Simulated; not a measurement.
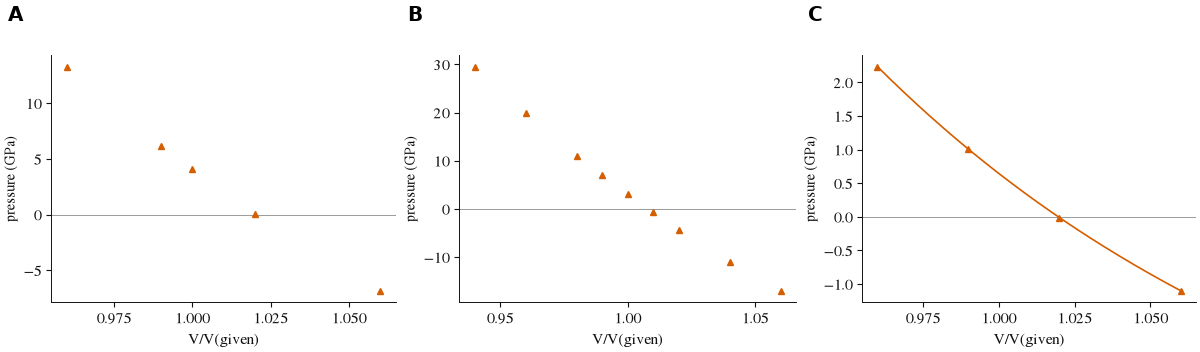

Each panel shows the pressure against V/V(given) for one of these solids: AgI, P4/nmm (No. 129), 31.5 Å³/atom; AlN, P6_3mc (No. 186), 10.4 Å³/atom; BN, F-43m (No. 216), 5.9 Å³/atom.

Computed with an electronic-structure code: periodic Kohn-Sham DFT of a crystal at fixed atoms, scaled to the stated factor times the given cell; pressure positive in compression, energy less spherical unpolarised free atoms. Level: PBE.

Match the panels to the solids.

A is AlN (pressure from −6.8 GPa to 13.3 GPa); B is BN (pressure from −17.0 GPa to 29.5 GPa); C is AgI (pressure from −1.101 GPa to 2.233 GPa).

For AgI, limits of the calculation: field gradient without spin-orbit coupling on heavy atoms; no spin-orbit coupling on heavy atoms; the atomic fractions, and in a volume scan the shape, are frozen while scaling, which makes layered, chain and framework solids too stiff.

For AlN, limits of the calculation: the atomic fractions, and in a volume scan the shape, are frozen while scaling, which makes layered, chain and framework solids too stiff.

Time and hardware: 18 timed runs behind this (inputs of 2 to 4 atoms) took 1.9 s to 1.8 min of wall time each (median 4.1 s), on one thread of various Arm Neoverse and Intel Xeon processors. The hosts were shared with other jobs. The program was a development build.
